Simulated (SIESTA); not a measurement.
# TaRu: 7 runs along one coordinate

System: TaRu (Pm-3m, 2 atoms in the cell).
Method: Kohn-Sham DFT of a periodic cell, PBE, PseudoDojo 0.4 standard, converted to PSML, no spin polarisation (SIESTA 5.4.2).

The 7 runs differ only in the geometry, by an even scaling of the cell at fixed fractional positions. The structure derives from an entry of the Crystallography Open Database.

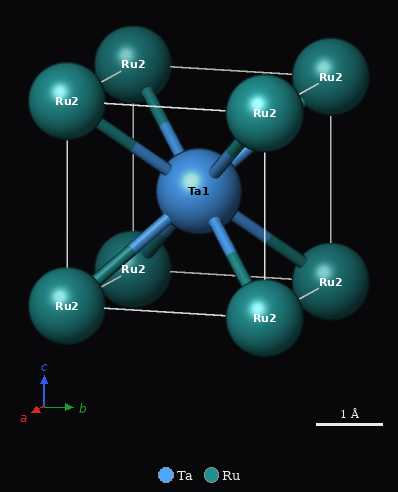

Figure 1. The structure of run 4 (ball-and-stick view of the cell of the calculation, seen slightly off an axis; atoms are numbered from 1 in the order of the input).

**Input of run 4**
```
SystemName                      TaRu
SystemLabel                     TaRu
NumberOfSpecies                 2
NumberOfAtoms                   2
%block ChemicalSpeciesLabel
  1  73 Ta
  2  44 Ru
%endblock ChemicalSpeciesLabel

LatticeConstant                 1.0 Ang
%block LatticeVectors
     3.1870000000     0.0000000000     0.0000000000
     0.0000000000     3.1870000000     0.0000000000
     0.0000000000     0.0000000000     3.1870000000
%endblock LatticeVectors
AtomicCoordinatesFormat         Ang
%block AtomicCoordinatesAndAtomicSpecies
     1.5935000000     1.5935000000     1.5935000000  1
     0.0000000000     0.0000000000     0.0000000000  2
%endblock AtomicCoordinatesAndAtomicSpecies

%block kgrid.MonkhorstPack
    8   0   0  0.0
    0   8   0  0.0
    0   0   8  0.0
%endblock kgrid.MonkhorstPack
XC.Functional                   GGA
XC.Authors                      PBE
PAO.BasisSize                   DZP
PAO.EnergyShift                 0.002 Ry
Mesh.Cutoff                     800 Ry
OccupationFunction              FD
ElectronicTemperature           0.05 eV
MaxSCFIterations                120
SCF.MustConverge                false
SCF.Mixer.Method                Pulay
SCF.Mixer.Weight                0.25
SCF.Mixer.History               8
SCF.DM.Tolerance                5.0e-05
SCF.H.Tolerance                 1.0e-03 eV
WriteForces                     true
Charge.Mulliken                 end
Charge.Hirshfeld                end
Charge.Voronoi                  end
SaveRho                         true
SaveElectrostaticPotential      true
```

Command:
```bash
siesta TaRu.fdf > TaRu.out 2>&1
```

Run 3 has the same physical settings and fractional positions; its lattice vectors (Å) are:
```
   3.165610    0.000000    0.000000
   0.000000    3.165610    0.000000
   0.000000    0.000000    3.165610
```

**Results, with one run withheld**

```csv
run,volume per atom (Å³),"free energy per atom, from the lowest run given (meV)",pressure (GPa)
1,15.214,37.86,15.57
2,15.538,13.10,9.02
3,15.861,?,?
4,16.185,0.00,−2.10
5,16.509,9.09,−6.77
6,16.833,27.11,−11.00
7,17.156,53.22,−14.77
```

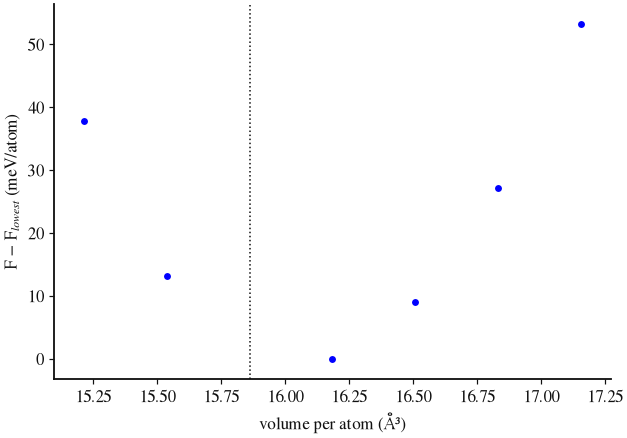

Figure 2. Free energy per atom of the runs given; the dotted line marks run 3.

Fit the runs given and predict run 3.

A cubic polynomial in V^(−2/3) (the Birch–Murnaghan form), fitted to the 6 runs given, misses them by at most 0.04 meV per atom. With x = V^(−2/3) − 0.15610 Å⁻², it reads F = 0.40931 − 2471.4 x + 1.1698e+06 x² + 1.853e+06 x³ (meV per atom). At run 3 it gives 0.96 meV per atom, and the run itself gives 0.90. The slope of the fit gives a pressure −dF/dV of 3.16 GPa there, and the run prints 3.16 GPa. The fit has its minimum at 16.051 Å³ per atom, where V d²F/dV² gives 258 GPa: the bulk modulus at this level, since symmetry fixes the shape and the positions.

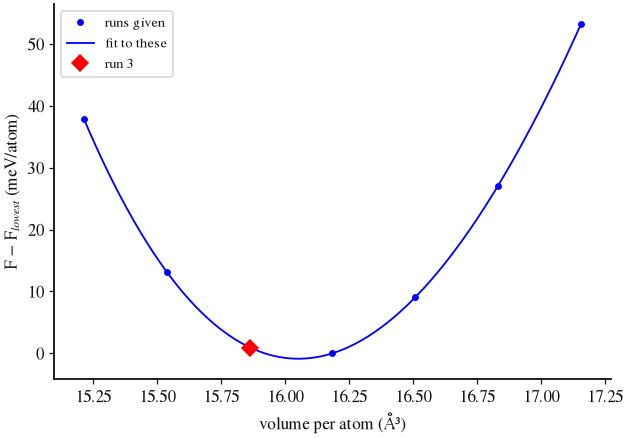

Figure 3. The fit and the withheld run.

**Some lines of the output (run 3)**
```
[...]
outcell: Cell volume (Ang**3)        :     31.7229
stepf: Fermi-Dirac step function
siesta: Etot    =     -4520.806155
siesta: FreeEng =     -4520.831210
        iscf     Eharris(eV)        E_KS(eV)     FreeEng(eV)     dDmax    Ef(eV) dHmax(eV)
siesta: E_KS(eV) =            -4522.0386
siesta: E_KS - E_eggbox =     -4522.0386
siesta: Etot    =     -4522.038561
siesta: FreeEng =     -4522.065017
siesta:         Fermi =      -4.398411
siesta: Cell volume =         31.722855 Ang**3
    Orbital volume contribution        =           3.026116 eV
```

Notes: Points of doubt noted for this run: mulliken charges of long orbitals. Spin–orbit coupling is left out, which matters for Ta. With a small basis of atomic orbitals these values can differ much from converged plane-wave results.

Run times: 7 timed runs behind this (PBE single point; inputs of 2 atoms) took 94 s to 2 min of wall time each (median 1.7 min), on one thread of Arm Neoverse V1. The hosts were shared with other jobs.
